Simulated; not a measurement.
## Mo13S25O: one change and its effect

System: Mo13S25O (defect cell, 39 atoms in the cell, total charge +1).
Method of run A: DFT PBE, scalar-relativistic, plane waves, PAW, spin-polarised.

The structure derives from a Materials Project entry. Text and figures count atoms from 1; the logs count them from 0 in places.

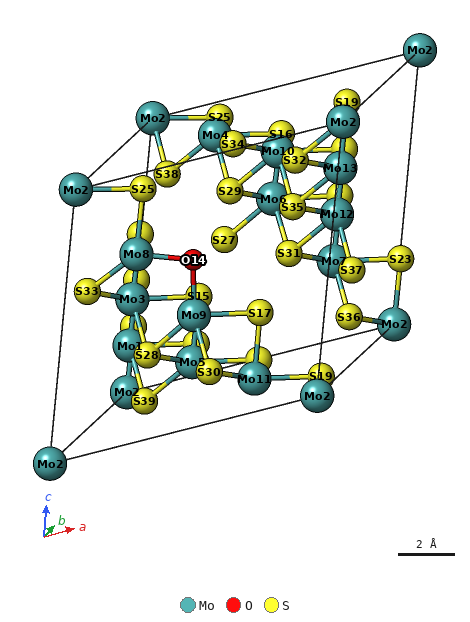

**Figure 1.** The starting structure (ball-and-stick view of the cell of the calculation, seen slightly off an axis; atoms are numbered from 1 in the order of the input). An atom can appear more than once, as a periodic image. Near neighbours in the periodic cell (some may lie outside the picture): Mo has 6 S at 2.41 to 2.43 Å; Mo has 1 O at 2.06 to 2.09 Å and 5 S at 2.39 to 2.45 Å; O has 3 Mo at 2.06 to 2.09 Å; S has 3 Mo at 2.39 to 2.45 Å.

## Input file, run A
```yaml
crystal:
  lattice:
    - [1.5925883283, 6.4363691003, 7.4383330255]
    - [-6.3703533131, -1.8389626001, 7.4383330255]
    - [4.7777649849, -4.5974065002, 7.4383330255]
  atoms:
    - { symbol: Mo, position: [0.0783916322, 0.6931817413, 0.2322174384] }
    - { symbol: Mo, position: [1.0019858882, 1.0014743311, 1.0006187093] }
    - { symbol: Mo, position: [0.1552526392, 0.3836146709, 0.462956599] }
    - { symbol: Mo, position: [0.3091309641, 0.7700423418, 0.9226496499] }
    - { symbol: Mo, position: [0.3866841619, 0.4615831141, 0.1558129193] }
    - { symbol: Mo, position: [0.5334201312, 0.8490826802, 0.6146879042], spin: 0.25 }
    - { symbol: Mo, position: [0.7688224617, 0.9239226424, 0.3090781765] }
    - { symbol: Mo, position: [0.2379979218, 0.0748230453, 0.6872406737], spin: 0.25 }
    - { symbol: Mo, position: [0.4611782081, 0.1465028417, 0.3911104456], spin: 0.25 }
    - { symbol: Mo, position: [0.6175305888, 0.5406486092, 0.8467046809] }
    - { symbol: Mo, position: [0.6928810314, 0.2323184522, 0.0796842608] }
    - { symbol: Mo, position: [0.8467912743, 0.6167770579, 0.5405111649] }
    - { symbol: Mo, position: [0.9258592876, 0.3076714219, 0.7713533439] }
    - { symbol: O, position: [0.4580640595, 0.072464001, 0.6126929907], spin: 0.25 }
    - { symbol: S, position: [0.4055863574, 0.3974388182, 0.4078206471] }
    - { symbol: S, position: [0.5569586937, 0.7938858395, 0.8604006875] }
    - { symbol: S, position: [0.7065730195, 0.1717494323, 0.3329228972] }
    - { symbol: S, position: [0.7826471955, 0.8687854364, 0.5594122007] }
    - { symbol: S, position: [0.9433854754, 0.2502124059, 0.0213558578] }
    - { symbol: S, position: [0.1790969566, 0.3213649052, 0.7107843273] }
    - { symbol: S, position: [0.6354235129, 0.4823207616, 0.0972103728] }
    - { symbol: S, position: [0.8675325777, 0.5581760332, 0.789248211] }
    - { symbol: S, position: [0.0191234319, 0.9429642875, 0.2509610357] }
    - { symbol: S, position: [0.0971339449, 0.6339153485, 0.4820008993] }
    - { symbol: S, position: [0.253993005, 0.020376249, 0.9364738185] }
    - { symbol: S, position: [0.3281740936, 0.7119252297, 0.1729505916] }
    - { symbol: S, position: [0.3347630839, 0.949554734, 0.4885899794] }
    - { symbol: S, position: [0.2652164331, 0.2629658517, 0.2637658835] }
    - { symbol: S, position: [0.419536245, 0.648123017, 0.7245140297] }
    - { symbol: S, position: [0.5706873436, 0.0343270087, 0.1871591749] }
    - { symbol: S, position: [0.648174591, 0.7247310645, 0.4190416609] }
    - { symbol: S, position: [0.8028267012, 0.1110870529, 0.8812059369] }
    - { symbol: S, position: [0.0333331326, 0.1854790435, 0.5733611757] }
    - { symbol: S, position: [0.4962971828, 0.3421718019, 0.9566522643] }
    - { symbol: S, position: [0.7273813068, 0.4176155905, 0.6501211338] }
    - { symbol: S, position: [0.8804758301, 0.8030186271, 0.1102075787] }
    - { symbol: S, position: [0.9563796887, 0.4952669155, 0.3420556769] }
    - { symbol: S, position: [0.109939915, 0.8800062835, 0.8020019428] }
    - { symbol: S, position: [0.1882293556, 0.5711701773, 0.0343025523] }
  host:
    lattice:
      - [1.5925883283, 0.9194813, 7.4383330255]
      - [-1.5925883283, 0.9194813, 7.4383330255]
      - [0.0, -1.8389626001, 7.4383330255]
    atoms:
      - { symbol: Mo, position: [0.9997777634, 0.9997777634, 0.9997777634] }
      - { symbol: S, position: [0.4031330748, 0.4031330748, 0.4031330748] }
      - { symbol: S, position: [0.2630901617, 0.2630901617, 0.2630901617] }
total_charge: 1
basis:
  ecutwfc: 420
  xc_grid: 2
kpoints:
  mp_grid: { grid: [2, 2, 2], shift: [0.5, 0.5, 0.5] }
hamiltonian:
  xc: pbe
scf:
  occupations: { method: gaussian, width: 0.01 }
output:
  forces: true
  stress: false
  eigenvalues: true
  populations: true
  charged_corrections:
    defect_position: [0.48005615, 0.09544077, 0.63390231]
    epsilon: [[12.869, 0.0, 0.0], [0.0, 12.869, 0.0], [0.0, 0.0, 3.2679]]
  write_density: true
  write_potential: true
  elf: true
  volumetric_format: npy
magnetization:
  spin_polarized: true
relax:
  adjacent_minimum: "off"
  f_tol: 0.025
  max_steps: 45
```

Launched with:
```bash
dft run input.yaml --threads 4 --pin off --max-ram 10240MiB --backend cpu --events-out ev --progress --plain --runs-dir out
```

Hardware: 4 threads of Arm Neoverse V1, 24 GiB of memory available, shared host.

## Output, shortened to warnings, some set-up lines, iterations and results (run A)
```
Basis set: ecut = 420 eV, 16615 PW (Γ), exchange–correlation on 144×144×144 points (8 copies of the dense FFT grid, shifted against one another)
Symmetry: 1 space group operations
k-points: 4 of 8 (time reversal used)
Initial density: superposition of atomic densities (chi_scale 0.1, normalization cell, long waves kept (reshape's long-wave potential 0.31 eV rms))
[...]
SCF iter   1: F=—  HF=-87603.994042 eV  |F-HF|=—  |Δ(HF+E_count)|=         —  Δρ=3.74e-2 (↑3.74e-2 ↓3.70e-2)  dr2=7.80e1  dr2_m=5.12e-2  M=0.975 μB ∫|m|=1.065 μB  β_m=0.30  …
SCF iter   2: F=—  HF=-87591.617716 eV  |F-HF|=—  |Δ(HF+E_count)|=    1.24e1  Δρ=1.89e-2 (↑1.89e-2 ↓1.79e-2)  dr2=1.93e1  dr2_m=1.88e-2  M=0.538 μB ∫|m|=0.701 μB  β_m=0.41  …
SCF iter   3: F=—  HF=-87587.759883 eV  |F-HF|=—  |Δ(HF+E_count)|=    3.86e0  Δρ=8.74e-3 (↑8.22e-3 ↓8.74e-3)  dr2=3.34e0  dr2_m=1.45e-2  M=0.500 μB ∫|m|=0.625 μB  β_m=0.55  …
SCF iter   4: F=—  HF=-87587.998452 eV  |F-HF|=—  |Δ(HF+E_count)|=   2.39e-1  Δρ=3.87e-3 (↑3.62e-3 ↓3.87e-3)  dr2=1.02e0  dr2_m=4.71e-3  M=0.500 μB ∫|m|=0.597 μB  β_m=0.61  …
SCF iter   5: F=—  HF=-87588.057700 eV  |F-HF|=—  |Δ(HF+E_count)|=   5.92e-2  Δρ=3.15e-3 (↑3.15e-3 ↓3.12e-3)  dr2=9.08e-1  dr2_m=9.98e-4  M=0.500 μB ∫|m|=0.575 μB  β_m=0.51  …
[... 33 lines ...]
SCF iter   1: F=—  HF=-87588.029632 eV  |F-HF|=—  |Δ(HF+E_count)|=         —  Δρ=2.02e-6 (↑1.89e-6 ↓2.02e-6)  dr2=3.50e-7  dr2_m=2.73e-10  M=0.500 μB ∫|m|=0.544 μB  β_m=0.65  …
SCF iter   2: F=—  HF=-87588.029633 eV  |F-HF|=—  |Δ(HF+E_count)|=   4.25e-8  Δρ=2.76e-6 (↑2.71e-6 ↓2.76e-6)  dr2=7.21e-7  dr2_m=2.22e-10  M=0.500 μB ∫|m|=0.544 μB  β_m=0.30  …
SCF iter   3: F=-87588.029632 eV  HF=-87588.029632 eV  |F-HF|=2.40e-8  |Δ(HF+E_count)|=   6.50e-8  Δρ=6.23e-7 (↑6.05e-7 ↓6.23e-7)  dr2=4.02e-8  dr2_m=5.79e-11  M=0.500 μB …
SCF 4 converged in 3 iterations: F = -87588.029632 eV  dr2 = 4.02e-8
relax step   4: F+E_penalty+E_count = -87588.02963241 eV  Δ(F+E_penalty+E_count) = -3.191e-7 eV  max|allowed force component| = 2.249e-2 eV/Å  Δτ_max = 0.0000 Å  (3 SCF …
SCF converged after 3 iterations
Magnetization: 0.5000 μB (168.7500 up, 168.2500 down)
Absolute magnetization: 0.5446 μB (∫|ρ↑−ρ↓|, with the PAW one-centre terms)
Spin contamination: 0.0005 ħ² per cell (⟨S²⟩ above its minimum at these occupations)
Per-site moments (μB) at R_I (Å): [(0.012521389917150228, 0.9945099692602202), (0.020908969848688917, 0.9928060405878821), (0.014700927457890617, 0.9917408306195271), (0.014708015874445205, 0.991700540728872), (0.020817567579241383, 0.9928564711095084), (0.021756798042957815, 0.8496374019056074), …
Free energy (F): -87588.029632 eV
Harris-Foulkes:  -87588.029632 eV  (|F-HF|=2.40e-8)
Internal energy: -87588.027704 eV  (E = F + TS)
E sigma→0 (E₀):  -87588.028668 eV
Entropy (-TS):   -0.001928 eV (-0.049 meV/atom)
Fermi energy:    7.139085 eV
--- Per-component energies (eV) ---
  E_band       = -3107.314907
  E_kinetic    = 8558.095999
  E_local      = -39131.507890  (includes V_loc(G=0)·N_el)
  E_nonlocal   = 2603.495973
  E_hartree    = 16064.438019
  E_xc         = -4878.206438
  E_vxc        = -5246.163222  (∫ρ·V_xc dr)
  E_paw        = -56774.302431  (= ΣΔE_a)
  E_vpaw       = -2020.115431  (= ΣTr[D̂ρ^β])
  E_aug_tail   = 0.002994  (compensation charges beyond the density's cutoff)
[...]
```

Run B used a changed input.

## The two runs side by side

| quantity | run A | run B |
| --- | --- | --- |
| outcome | converged | converged |
| free energy per atom (eV) | −2245.8469 | −2245.4309 |
| gap on the mesh (eV) | 0.00 | 0.00 |
| net moment of the cell (μB) | 0.50 | 1.00 |
| absolute moment of the cell (μB) | 0.54 | 1.13 |
| largest force (eV/Å) | 0.023 | 0.004 |
| SCF iterations | 35 | 56 |
| irreducible k-points | 4 | 4 |
| wall time (shared host) | 7.1 min | 10 min |

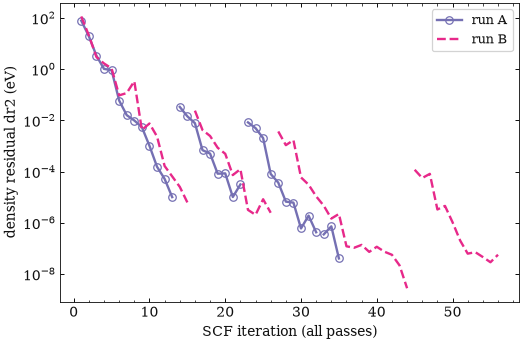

**Figure 2.** Convergence of the two runs: density residual dr2 against the SCF iteration. A break in a curve parts two SCF passes. Run A takes 35 iterations in all, and run B takes 56.

Which change of the input explains these differences?

The change (lines with − go, lines with + come):
```diff
-total_charge: 1
+total_charge: -1
```

The total energies belong to different systems, so their difference says nothing on which is more stable or more accurate. The net moment of the cell goes from 0.50 to 1.00 μB. A charged cell is computed with a uniform neutralising background, so its energy and pressure depend on the cell and aren't those of a real crystal. The SCF takes 56 iterations over all geometry steps against 35. On the same kind of shared host run B took about 1.4 times as long.

## Output, shortened to warnings, some set-up lines, iterations and results (run B)
```
Basis set: ecut = 420 eV, 16615 PW (Γ), exchange–correlation on 144×144×144 points (8 copies of the dense FFT grid, shifted against one another)
Symmetry: 1 space group operations
k-points: 4 of 8 (time reversal used)
Initial density: superposition of atomic densities (chi_scale 0.1, normalization cell, long waves kept (reshape's long-wave potential 0.31 eV rms))
[...]
SCF iter   1: F=—  HF=-87593.215709 eV  |F-HF|=—  |Δ(HF+E_count)|=         —  Δρ=4.42e-2 (↑4.42e-2 ↓4.21e-2)  dr2=1.14e2  dr2_m=5.42e-2  M=0.106 μB ∫|m|=0.500 μB  β_m=0.30  …
SCF iter   2: F=—  HF=-87575.261139 eV  |F-HF|=—  |Δ(HF+E_count)|=    1.80e1  Δρ=1.99e-2 (↑1.99e-2 ↓1.92e-2)  dr2=2.08e1  dr2_m=3.76e-2  M=0.707 μB ∫|m|=0.874 μB  β_m=0.38  …
SCF iter   3: F=—  HF=-87571.212968 eV  |F-HF|=—  |Δ(HF+E_count)|=    4.05e0  Δρ=8.97e-3 (↑8.71e-3 ↓8.97e-3)  dr2=2.98e0  dr2_m=1.81e-2  M=1.000 μB ∫|m|=1.085 μB  β_m=0.51  …
SCF iter   4: F=—  HF=-87571.658346 eV  |F-HF|=—  |Δ(HF+E_count)|=   4.45e-1  Δρ=5.37e-3 (↑5.37e-3 ↓4.99e-3)  dr2=1.66e0  dr2_m=7.44e-3  M=1.000 μB ∫|m|=1.094 μB  β_m=0.54  …
SCF iter   5: F=—  HF=-87571.836282 eV  |F-HF|=—  |Δ(HF+E_count)|=   1.78e-1  Δρ=4.02e-3 (↑4.02e-3 ↓3.37e-3)  dr2=1.07e0  dr2_m=2.82e-3  M=1.000 μB ∫|m|=1.104 μB  β_m=0.48  …
[... 54 lines ...]
SCF iter  10: F=-87571.804599 eV  HF=-87571.804599 eV  |F-HF|=3.90e-8  |Δ(HF+E_count)|=   1.17e-8  Δρ=1.00e-6 (↑1.00e-6 ↓6.51e-7)  dr2=4.56e-8  dr2_m=1.53e-9  M=1.000 μB …
SCF iter  11: F=-87571.804599 eV  HF=-87571.804599 eV  |F-HF|=2.58e-8  |Δ(HF+E_count)|=  7.28e-10  Δρ=7.64e-7 (↑7.64e-7 ↓5.15e-7)  dr2=2.86e-8  dr2_m=5.01e-10  M=1.000 μB …
SCF iter  12: F=-87571.804599 eV  HF=-87571.804599 eV  |F-HF|=5.30e-8  |Δ(HF+E_count)|=   2.76e-9  Δρ=8.53e-7 (↑8.53e-7 ↓6.32e-7)  dr2=5.62e-8  dr2_m=1.93e-10  M=1.000 μB …
SCF 4 converged in 12 iterations: F = -87571.804599 eV  dr2 = 5.62e-8
relax step   4: F+E_penalty+E_count = -87571.80459850 eV  Δ(F+E_penalty+E_count) = -1.738e-4 eV  max|allowed force component| = 3.486e-3 eV/Å  Δτ_max = 0.0025 Å  (12 SCF …
SCF converged after 12 iterations
Magnetization: 1.0000 μB (170.0000 up, 169.0000 down)
Absolute magnetization: 1.1250 μB (∫|ρ↑−ρ↓|, with the PAW one-centre terms)
Spin contamination: 0.0023 ħ² per cell (⟨S²⟩ above its minimum at these occupations)
Per-site moments (μB) at R_I (Å): [(0.07636844678240795, 0.9950800438874463), (0.0541974539223604, 0.9930561577271879), (0.041047144559834076, 0.9924085976191237), (0.040418441829574436, 0.9924327165144496), (0.05437049818898855, 0.9930793725283615), (0.06757582618174203, 0.8532116041317169), …
Free energy (F): -87571.804599 eV
Harris-Foulkes:  -87571.804599 eV  (|F-HF|=5.30e-8)
Internal energy: -87571.802666 eV  (E = F + TS)
E sigma→0 (E₀):  -87571.803632 eV
Entropy (-TS):   -0.001933 eV (-0.050 meV/atom)
Fermi energy:    9.040264 eV
--- Per-component energies (eV) ---
  E_band       = -3049.346170
  E_kinetic    = 8597.823037
  E_local      = -39148.190578  (includes V_loc(G=0)·N_el)
  E_nonlocal   = 2610.974192
  E_hartree    = 16094.793559
  E_xc         = -4900.141181
  E_vxc        = -5274.821979  (∫ρ·V_xc dr)
  E_paw        = -56778.270533  (= ΣΔE_a)
  E_vpaw       = -2024.727489  (= ΣTr[D̂ρ^β])
[...]
```

For both runs: The cell is charged and computed with a neutralising background, so its energy and pressure depend on the cell and aren't those of a real crystal.
